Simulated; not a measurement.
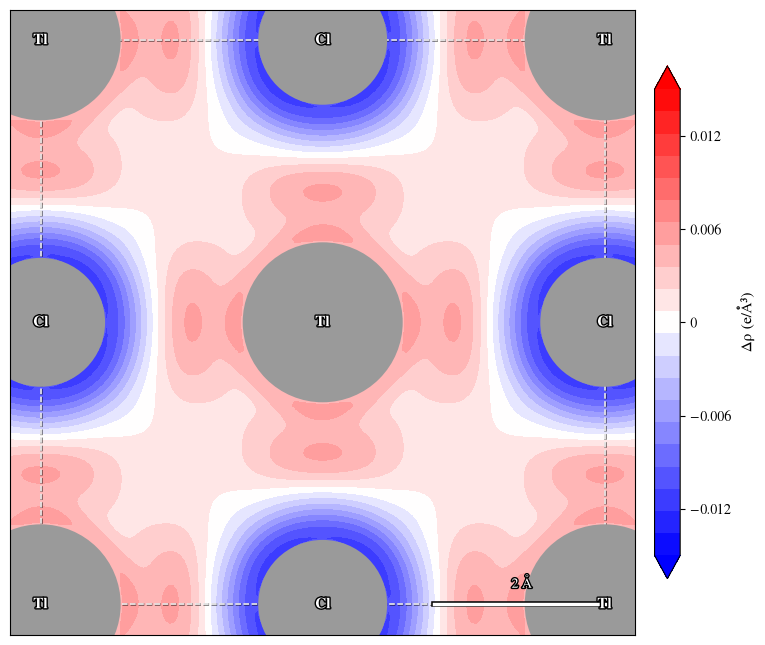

TlCl: difference of two self-consistent densities at the same geometry, ρ(PBEsol) − ρ(r2SCAN), on the (100) plane of the conventional cell. Grey discs cover the cores, where the PAW densities can't be compared. Cores are masked to 0.9 Å (Tl) and 0.7 Å (Cl).

Space group Fm-3m. Spin-orbit coupling, left out here, splits and shifts the levels of such heavy elements, by tenths of an eV up to several eV. The cell comes from a database of computed structures, not from a measurement.

Both runs: unnamed code, scalar-relativistic, plane waves and PAW, cutoffs of 420 and 500 eV, same k-points and PAW files (made with PBE).

> How does the change of level move the electrons?

Against r2SCAN, and outside the masked cores, the largest gain, 0.005 e/Å³, lies 1.1 Å from a thallium nucleus, and the largest loss lies at the edge of the masked core of Cl. Bader charges are Tl +0.74 and Cl −0.74 e with r2SCAN and Tl +0.70 and Cl −0.70 e with PBEsol. At this volume the pressure is 0 GPa with r2SCAN and −1 GPa with PBEsol. The gap on the mesh is 2.72 eV with r2SCAN and 2.28 eV with PBEsol.

Run times: 7.1 s (PBEsol) and 11 s (base cell), on 1 thread of Intel(R) Xeon(R) 6975P-C (Granite Rapids) (shared host).
